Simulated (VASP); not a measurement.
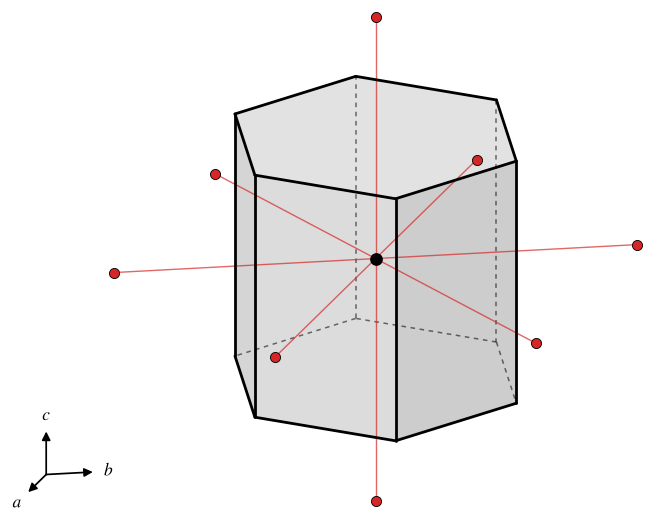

Crystal: ThGa2, the end point of a relaxation with VASP Kohn-Sham DFT of a periodic cell, r2SCAN with D3(BJ), VASP PAW PBE potentials, recommended in VASP. The Wigner–Seitz cell of the crystal's lattice, with lines to the lattice points that define its faces. The drawing is computed from the coordinates (standard cell, symmetry found to 0.002 Å).

a = 4.220 Å, b = 4.220 Å, c = 4.237 Å, α = 90.00°, β = 90.00°, γ = 120.00°; lattice centring P.

**What is the cell's combinatorial type?**

A hexagonal prism: 8 faces (6 with 4 edges, 2 with 6 edges), 18 edges, 12 vertices. Its volume is that of the primitive cell, 65.3 Å³.

**Which lattice vectors do the faces bisect?**

```tsv
example	length (Å)	faces	edges of each	area (Å²)
a + b	4.22	6	4	10.3
c	4.24	2	6	15.4
```

Time and hardware: the r2SCAN+D3(BJ) cell relaxation behind this (3 atoms in its input) took 8.6 min of wall time on one MPI rank of Intel Xeon 6975P-C (Granite Rapids). The command was `mpirun -np 1 vasp_std > vasp.out`. The host was shared with other jobs, which can slow a run.
